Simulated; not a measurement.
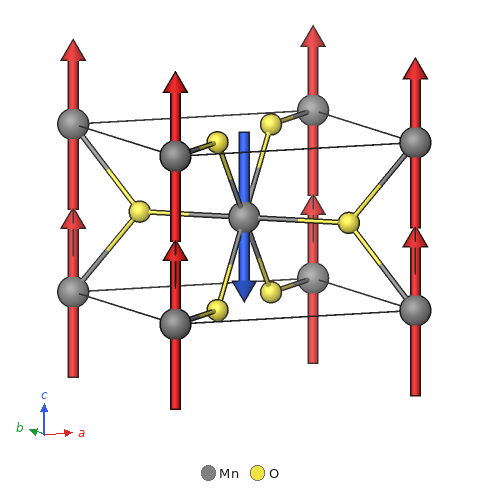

The image is a ball-and-stick drawing of a crystal, viewed slightly off an axis. The edges of the simulation cell are marked. Arrows are the site magnetic moments above 0.25 μB (those induced on non-metal atoms are left out); longer means larger, and red and blue are up and down (without spin-orbit coupling the axis itself is arbitrary).

This is the state reached for MnO$_{2}$. Calculation details: DFT r2SCAN, scalar-relativistic, plane waves, PAW; a kinetic-energy cutoff of 500 eV, a 6×6×10 k-point grid, Gaussian smearing of 0.05 eV, collinear spins.

How are the moments ordered?

Answer. Antiferromagnetic (within this cell). Site moments: 1 Mn +2.4 μB and 1 Mn −2.4 μB. The net spin moment of the whole cell is 0.0 μB.

Origin of the cell: a structure based on an entry of the Crystallography Open Database. It was relaxed at fixed volume with the program, DFT r2SCAN, scalar-relativistic, plane waves, PAW.

At this level of theory the run's own cell isn't at rest (stretched, at -9 GPa), so its distances can differ from those at equilibrium, the more so the softer the solid, and its magnetic state may change on relaxation.

The r2SCAN fixed-volume relaxation behind this (6 atoms in its input) took 55 s on 4 threads of Arm Neoverse V2, with a peak memory of 0.76 GiB. Launch command: `dft run input.yaml --threads 4 --pin off --max-ram 7168MiB --backend cpu --events-out ev --progress --plain --runs-dir out`. The host was shared with other jobs. The program was a development build.
